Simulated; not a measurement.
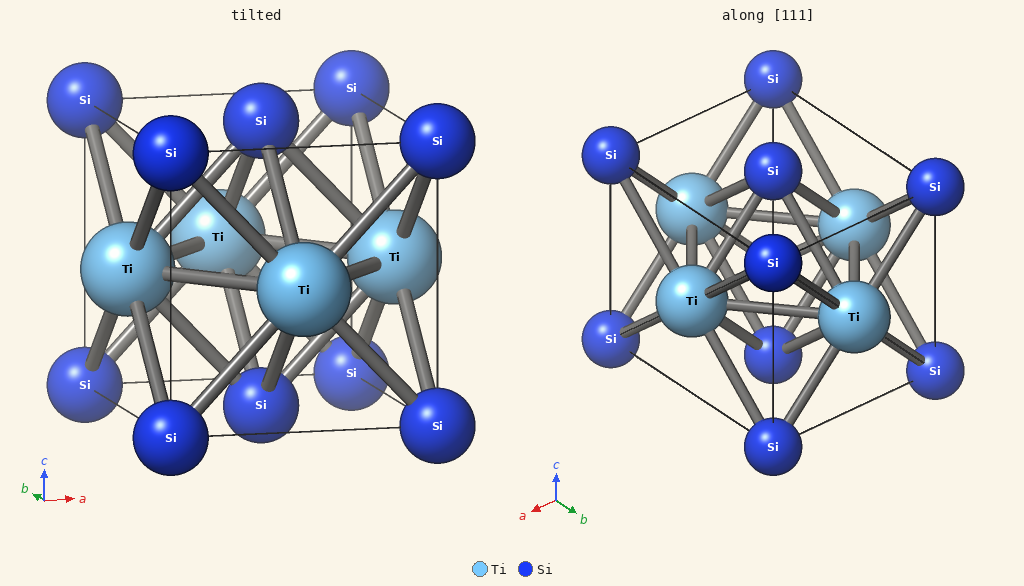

View slightly off an axis and along [111], drawn as a ball-and-stick model. The conventional unit cell is outlined; an atom on or near a face, edge or corner is repeated at each equivalent position.

Caption:

- The stoichiometry is TiSi.
- Space group Cmmm (No. 65), lattice base-centred orthorhombic.
- One cell contains 2 Ti, 2 Si, 4 atoms in all.
- Ti bonds to eight Si and four Ti in a distorted cuboctahedral arrangement. The coordination shell of Si holds eight Ti in a distorted cubic arrangement.
- The bonds build a three-dimensional framework.

Source of the structure: a structure based on an entry of the Crystallography Open Database. It was relaxed at fixed volume with DFT PBEsol, scalar-relativistic, plane waves, PAW.

At this level of theory the cell isn't at rest (stretched, at -11 GPa), so its distances can differ from those at equilibrium, the more so the softer the solid.

Time and hardware: the PBEsol fixed-volume relaxation behind this (8 atoms in its input) took 63 s of wall time on 2 threads of Intel Xeon 6975P-C (Granite Rapids), with a peak memory of 0.85 GiB. The host was shared, and the program was a development build.
